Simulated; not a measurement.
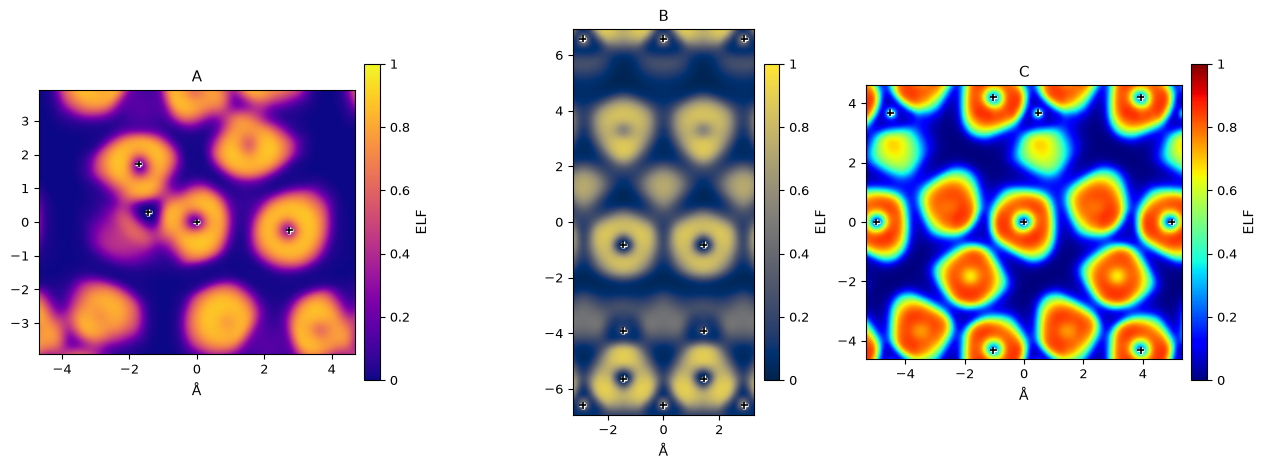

The ELF of 3 systems, each on a plane through atoms (crosses mark nuclei in the plane).

All numbers below come from DFT, PBE, plane-wave PAW, default files, scalar-relativistic.

System 1: Si3N4, the (110) plane of the conventional cell. Space group P6₃/m; computed pressure about 6 GPa in this cell.

System 2: SiO2, the (101̄) plane of the conventional cell. Space group P4₁2₁2; not relaxed (largest force 0.5 eV/Å); computed pressure about 8 GPa in this cell.

System 3: Ga2S3O12, the (001) plane of the calculation cell. Space group R-3; a structure from a database of computed crystals, not necessarily the ambient phase; not relaxed (largest force 1.0 eV/Å); computed pressure about 8 GPa in this cell; the program warned that the cutoff is below the recommended one.

Question: Which map belongs to which system?

Answer: Panel A is system 3, Ga2S3O12: the plane holds S and O. S–O (1.47 Å): the ELF peaks at about 0.85 between the atoms: a polar covalent bond. Panel B is system 1, Si3N4: the plane holds Si and N. Si–N (1.74 Å): the ELF peaks at about 0.90 between the atoms; a polar covalent bond. Panel C is system 2, SiO2: the plane holds Si and O. Si–O (1.60 Å): the ELF peaks at about 0.85 between the atoms: a polar covalent bond.

Run times: 3 timed runs behind this (inputs of 12 to 34 atoms) needed 16 to 23 s of wall time each, on one thread of Intel Xeon 6975P-C (Granite Rapids) or Intel Xeon Platinum 8259CL (Skylake/Cascade Lake). Launch command: `dft run input.yaml --threads 1 --pin off --max-ram 2560MiB --backend cpu --events-out ev --progress --plain --runs-dir out`. The hosts were shared, and the program was a development build.
